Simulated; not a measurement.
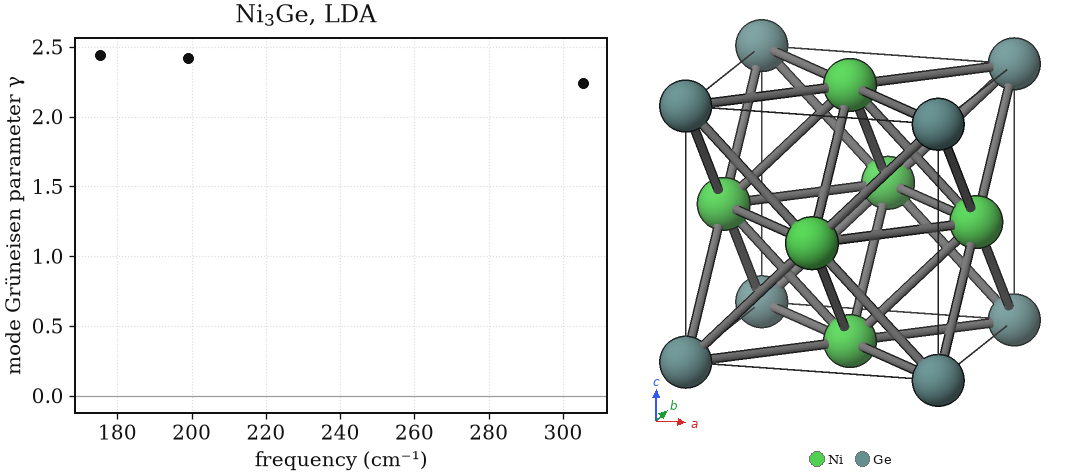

Calculation: mode Grüneisen parameters, minus d ln(frequency) over d ln(volume), from cells at 0.98 and 1.02 times the rest volume with shape and atoms relaxed, modes matched by rank; plane waves with PAW datasets, Γ-centred k mesh. Level: LDA, no spin polarisation.

wave cutoff 420 eV; k mesh 12×12×12; occupations Fermi–Dirac; smearing width 0.15 eV; phonon method linear response; q mesh 1×1×1.

Starting cell:
```yaml
crystal:
  lattice:
    - [3.49054, 0.00000, 0.00000]
    - [0.00000, 3.49054, 0.00000]
    - [0.00000, 0.00000, 3.49054]
  atoms:
    - { symbol: Ni, position: [0.50000, 0.00000, 0.50000] }
    - { symbol: Ni, position: [0.00000, 0.50000, 0.50000] }
    - { symbol: Ni, position: [0.50000, 0.50000, 0.00000] }
    - { symbol: Ge, position: [0.00000, 0.00000, 0.00000] }
```

Caption: Mode Grüneisen parameters against frequency for Ni₃Ge, space group Pm-3m (No. 221). The cell is drawn beside the plot.

They run from 2.24 to 2.44; none is negative, so every mode shown stiffens under compression.

Limits of the calculation: metal sensitive to the k mesh; no spin polarisation, a magnetic state may lie lower.

Wall-clock times: LDA single point (2 runs, 4 atoms), 3.4 to 3.8 s each; LDA cell relaxation (4 atoms), 16 s; LDA phonon run (3 runs), 2.2 min each. They ran on 2 threads of Arm Neoverse V2. Each time covers all that its run computed. The hosts were shared, so the times are rough. The program was a development build.
